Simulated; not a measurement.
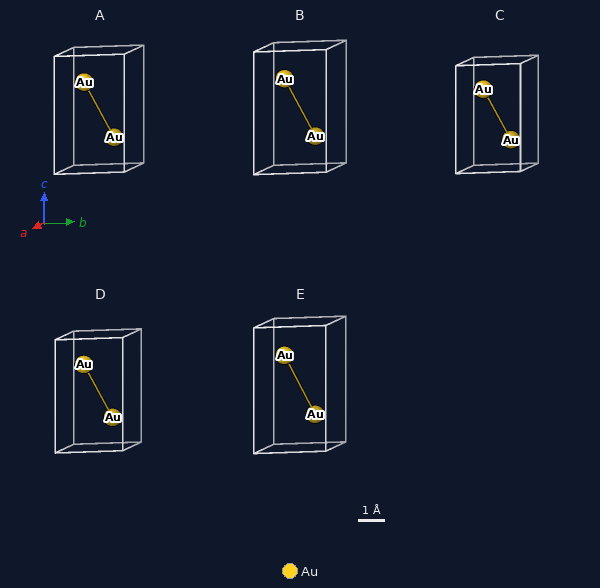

5 geometries from one relaxation of crystalline Au (a generated structure, set up in P6_3/mmc) (coarse preliminary run), in shuffled order. Style: ball-and-stick. Shown: the cell of the calculation, slightly off an axis.

Case: Cu → Au on all its sites, cell and atoms relaxed.

Theory: DFT r2SCAN, scalar-relativistic, plane waves, PAW. Settings: plane-wave cutoff 500 eV; k-point mesh 12 × 12 × 6; occupations gaussian; smearing width 0.1 eV; no spin polarisation; cell and atoms relaxed; force threshold 0.05 eV/Å; at most 60 steps.

### Order the frames from highest to lowest energy.

C, D, A, B, E. They are steps 0, 1, 2, 4, 9, at +1817 meV per atom, +608 meV per atom, +137 meV per atom, +7.7 meV per atom relative to the last. The energy falls by 1817 meV per atom in 8 accepted moves (9 points after the start). All forces vanish by symmetry, so only the cell relaxes. Pressure: 159.82 GPa at the start and −0.01 GPa at the end. At 1 point the geometry stayed and the basis and grid were re-selected for the new cell (energy shift of 5.5 meV per atom at most each time). No atom moves by more than 0.005 Å relative to the cell. Cell: a = b 2.582 → 2.879 Å (+11.5 %), c 4.214 → 4.910 Å (+16.5 %). Volume +44.9 %. Some distances before and after: Au–Au 2.581 → 2.965 Å, Au–Au 2.582 → 2.879 Å. The space group stays P6_3/mmc (No. 194). The run took 46 s on 1 thread of AMD EPYC 7R43 64-Core Processor (Zen 3), on a shared host, peak memory 0.5 GiB.
